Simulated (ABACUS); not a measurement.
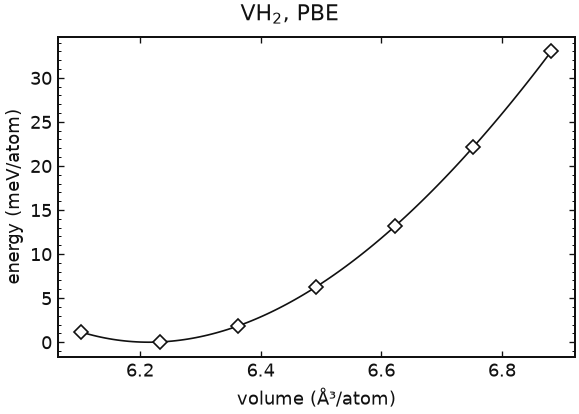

The figure shows the energy against volume for VH₂, space group Fm-3m (No. 225).

The given structure:
```yaml
crystal:
  lattice:
    - [0.00000, 2.13550, 2.13550]
    - [2.13550, 0.00000, 2.13550]
    - [2.13550, 2.13550, 0.00000]
  atoms:
    - { symbol: V, position: [0.00000, 0.00000, 0.00000] }
    - { symbol: H, position: [0.75000, 0.75000, 0.75000] }
    - { symbol: H, position: [0.25000, 0.25000, 0.25000] }
```

Calculation (ABACUS 3.10.1): DFT in plane waves or numerical atomic orbitals with pseudopotentials, collinear spins; energies at scaled volumes of the given cell, shape and fractions fixed, counted from the fit's minimum, third-order Birch-Murnaghan fit. Level: PBE, collinear spin.

| setting | value |
| --- | --- |
| k mesh | 11×11×11 |
| occupations | Fermi–Dirac |
| smearing width | 0.05 eV |
| potentials | PseudoDojo NC SR 0.4.1 PBE standard |
| wave cutoff | 1143 eV |
| density cutoff | 4572 eV |
| program settings | basis pw |

From this curve and the settings, what does the calculation give for the pressure at the same points?

The pressure falls from 3.32 GPa at volume 6.1029 Å³/atom to −14.59 GPa at 6.8820 Å³/atom, and changes sign near 6.22 Å³/atom.

```csv
volume (Å³/atom),pressure (GPa)
6.1029,3.32
6.2327,-0.49
6.3626,-3.94
6.4924,-7.04
6.6223,-9.82
6.7521,-12.33
6.8820,-14.59
```

Timing: 8 timed runs behind this (PBE equation of state; inputs of 3 atoms) took 8 to 70 s of wall time each (median 10 s), on 4 MPI ranks of Intel Xeon 6975P-C (Granite Rapids). Launch command: `OMP_NUM_THREADS=1 mpirun -np 4 abacus > log`. The hosts were shared with other jobs.
